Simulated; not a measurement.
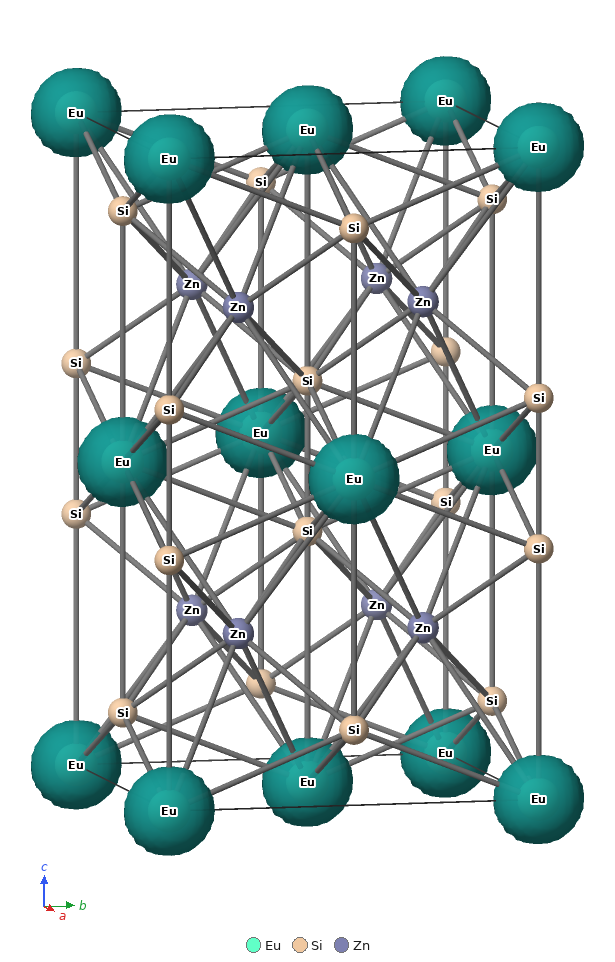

Figure. EuZn2Si2. Isosurface of the spin density (up minus down) at +1 e/Å³ (teal), seen slightly off an axis. Sticks mark near contacts.

Space group I4/mmm; a cell that goes back to a database of computed crystals (as listed there, or changed since), not necessarily the ambient phase; no Hubbard U on the f states and no spin–orbit coupling; spin-polarised.

These are results of DFT PBEsol, scalar-relativistic, plane waves, PAW, not measurements.

```
CELL_PARAMETERS angstrom
4.15317 -4.15317 0.00000
-4.15317 -4.15317 0.00000
0.00000 0.00000 -10.13459
ATOMIC_POSITIONS crystal
Eu 0.00000 0.50000 0.50000
Eu 0.50000 0.50000 0.00000
Eu 0.50000 0.00000 0.50000
Eu 0.00000 0.00000 0.00000
Si 0.00000 0.50000 0.88455
Si 0.50000 0.50000 0.38455
Si 0.50000 0.00000 0.88455
Si 0.00000 0.00000 0.38455
Si 0.00000 0.50000 0.11545
Si 0.50000 0.50000 0.61545
Si 0.50000 0.00000 0.11545
Si 0.00000 0.00000 0.61545
Zn 0.25000 0.25000 0.25000
Zn 0.75000 0.25000 0.75000
Zn 0.75000 0.75000 0.25000
Zn 0.25000 0.75000 0.75000
Zn 0.75000 0.25000 0.25000
Zn 0.25000 0.25000 0.75000
Zn 0.25000 0.75000 0.25000
Zn 0.75000 0.75000 0.75000
```

> Which atoms carry the moments, and with what signs?

The largest spin moments sit on Eu: +6.7 μB (×4) in one cell of 20 atoms: parallel moments (a ferromagnetic arrangement) in this solution. The cell of the calculation (20 atoms) carries 28.0 μB of net spin moment.

Time and hardware: the PBEsol single point behind this (20 atoms in its input) took 9.2 s of wall time on 8 threads of Intel Xeon Platinum 8259CL (Skylake/Cascade Lake), with a peak memory of 1.5 GiB. The command was `dft run input.yaml --threads 8 --pin off --max-ram 14336MiB --backend cpu --events-out ev --progress --plain --runs-dir out`. The host was shared with other jobs. The program was a development build.
